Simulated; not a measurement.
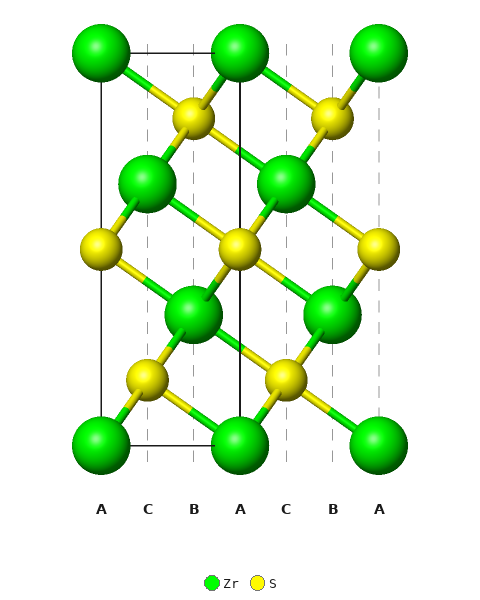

The picture looks along a close-packed row of the hexagonal mesh; [111] points upwards. The dashed lines mark the three columns A (0, 0), B (1/3, 2/3) and C (2/3, 1/3). The box is the hexagonal cell of the face-centred cubic lattice. The sequence starts with the first layer at or above the cell's origin.

ZrS. Coordinates: coordinates from a relaxation with the program, DFT PBE, scalar-relativistic, plane waves, PAW.

### Give the sequence of layers in one repeat, with element and column.

Zr(A) – S(C) – Zr(B) – S(A) – Zr(C) – S(B) (six layers in 9.06 Å).

### How are the S layers alone stacked?

S layers alone: CAB, the cubic close-packed type.

### Which positions between or in the S layers do the other atoms fill?

Zr: three octahedral sites in each hexagonal cell.

Cost: a run of the PBE cell relaxation behind this (2 atoms in its input) took 16 s of wall time on one thread of Arm Neoverse V1. The host was shared, so the time is rough. The program was a development build.
